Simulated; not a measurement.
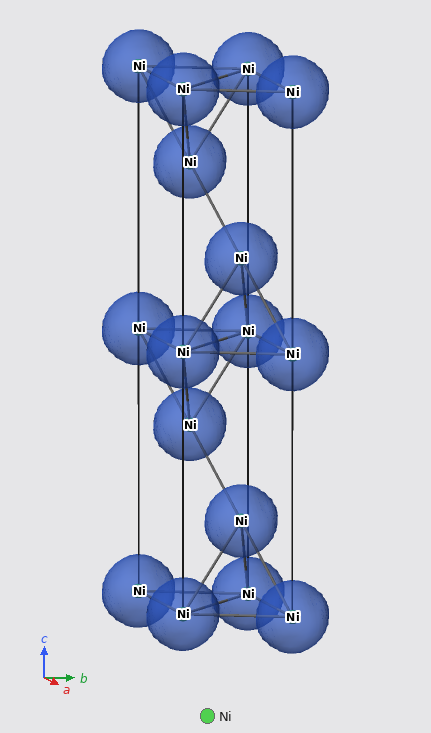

*Ni. Isosurface of the spin density (up minus down) at +0.04 e/Å³ (blue), seen slightly off an axis. Sticks mark near contacts.*

Space group Fm-3m; spin-polarised.

All numbers below come from an electronic-structure code, DFT PBEsol, scalar-relativistic, plane waves, PAW.

The density is the valence pseudo-density of a PAW calculation; it isn't the true density close to the nuclei.

Which atoms carry the moments, and with what signs?

Answer. The largest spin moments sit on Ni: +0.7 μB (×6) in one cell of 6 atoms: parallel main moments (a ferromagnetic arrangement) in this solution. The cell of the calculation (6 atoms) carries 3.7 μB of net spin moment.

The PBEsol single point behind this (6 atoms in its input) took 2.6 min of wall time on 2 threads of Arm Neoverse V1, with a peak memory of 2 GiB. The host was shared, so the time is rough. The program was a development build.
